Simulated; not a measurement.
Read the following structure.

```
Ge Sb Te
1.0
     4.22936    0.00000    0.00000
    -2.11468    3.66274    0.00000
     0.00000    0.00000   53.28592
Ge Sb Te
9 3 15
Direct
  0.00000 0.00000 0.29933
  0.66667 0.33333 0.23094
  0.33333 0.66667 0.16249
  0.66667 0.33333 0.63267
  0.33333 0.66667 0.56428
  0.00000 0.00000 0.49582
  0.33333 0.66667 0.96600
  0.00000 0.00000 0.89761
  0.66667 0.33333 0.82915
  0.66667 0.33333 0.03669
  0.33333 0.66667 0.37002
  0.00000 0.00000 0.70336
  0.00000 0.00000 0.00303
  0.33333 0.66667 0.27165
  0.00000 0.00000 0.20314
  0.66667 0.33333 0.13399
  0.33333 0.66667 0.07218
  0.66667 0.33333 0.33636
  0.00000 0.00000 0.60498
  0.66667 0.33333 0.53647
  0.33333 0.66667 0.46732
  0.00000 0.00000 0.40551
  0.33333 0.66667 0.66970
  0.66667 0.33333 0.93832
  0.33333 0.66667 0.86980
  0.00000 0.00000 0.80066
  0.66667 0.33333 0.73884
```

What crystal do these data define?

Answer. Formula: Ge3SbTe5. The structure has R3m (No. 160) symmetry and a rhombohedral (trigonal R) lattice. Content of the cell: 9 Ge, 3 Sb, 15 Te (Z = 3). Each Ge has six Te in a distorted octahedral arrangement at 2.85 to 3.27 Å. Sb bonds to six Te in an octahedral arrangement at 3.03 to 3.09 Å. The numbers of neighbours within bonding distance are Te 3 to 6 (mean 4.8). The contacts within bonding distance build Ge3SbTe5 layers parallel to (001).

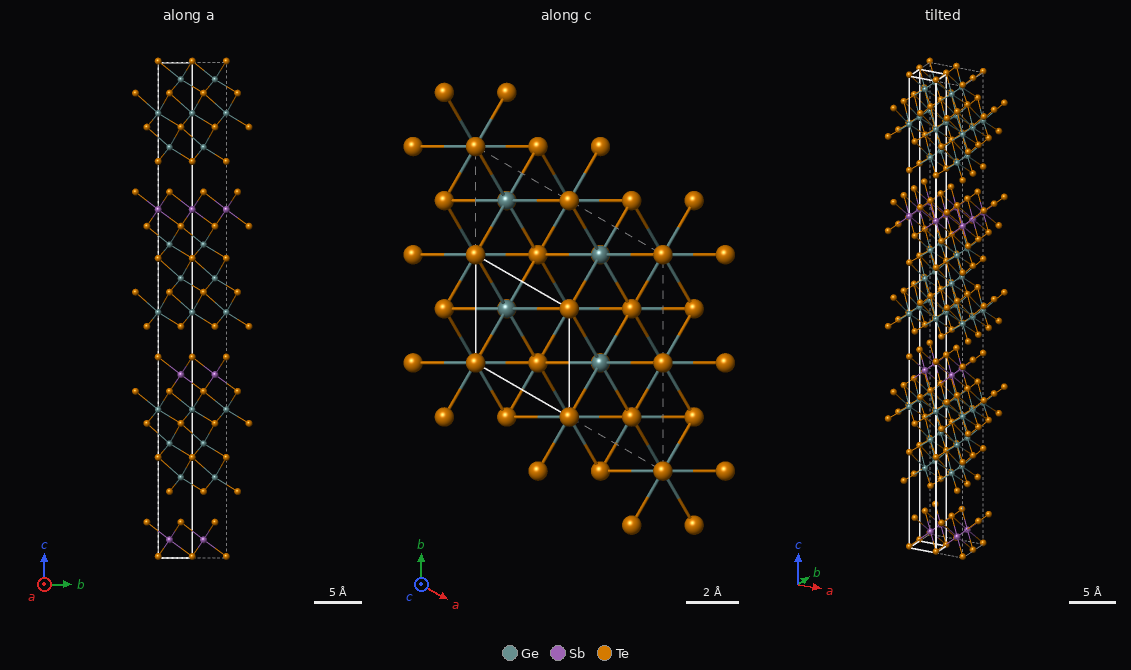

This ball-and-stick model is shown along the a axis, along the c axis and slightly off an axis. The picture spans 2×2×1 cells, one conventional unit cell being drawn with solid lines. Some atoms of the next cells are drawn as well.

The model was built from a structure based on an entry of the Materials Project. Earlier steps of the study, as a rule a relaxation of our own, may have changed the cell and positions, so they can lie some per cent off the listed ones. A calculation with the program used it as input.

At this level of theory the run's own cell isn't at rest (forces up to 1.1 eV/Å), so its distances can differ from those at equilibrium, the more so the softer the solid.

Cost: the PBE+D3(BJ) single point behind this (9 atoms in its input) took 17 s on 2 threads of Intel Xeon Platinum 8581C (Emerald Rapids), with a peak memory of 0.96 GiB. Launch command: `dft run input.yaml --threads 2 --pin off --max-ram 5120MiB --backend cpu --events-out ev --progress --plain --runs-dir out`. The host was shared, and the program was a development build.
